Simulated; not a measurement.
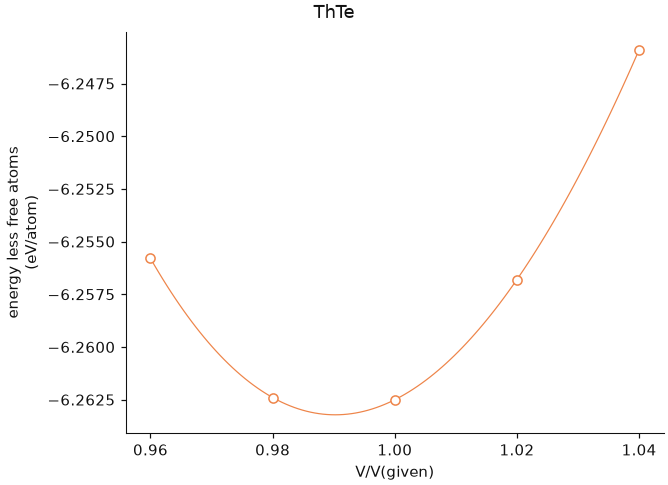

Plotted: energy less free atoms against V/V(given) for ThTe, space group Pm-3m (No. 221).

The given structure:
```
CELL_PARAMETERS angstrom
3.86693 0.00000 0.00000
0.00000 3.86693 0.00000
0.00000 0.00000 3.86693
ATOMIC_POSITIONS crystal
Th 0.50000 0.50000 0.50000
Te 0.00000 0.00000 0.00000
```

How it was computed, with an electronic-structure code: periodic Kohn-Sham DFT of a crystal at fixed atoms, scaled to the stated factor times the given cell; pressure positive in compression, energy less spherical unpolarised free atoms. Level: PBE, no spin-orbit coupling.

method all-electron LAPW; relativity scalar; k mesh 11×11×11; occupations Fermi–Dirac; smearing width 0.05 eV; basis error target 1 (meV/atom); nucleus Gaussian.

V(given) is 28.91 Å³/atom.

From this curve and the settings, what does the calculation give for the pressure at the same points?

The pressure falls from 2.787 GPa at V/V(given) 0.96 to −3.694 GPa at 1.04, and changes sign near 0.99.

```
V/V(given)  pressure (GPa)
      0.96           2.787
      0.98           0.897
      1.00          -0.801
      1.02          -2.326
      1.04          -3.694
```

Note: no spin-orbit coupling on heavy atoms.

Timing: 5 timed runs behind this (inputs of 2 atoms) needed 25 to 35 s of wall time each (median 26 s), on one thread (processor not recorded). The program was a development build.
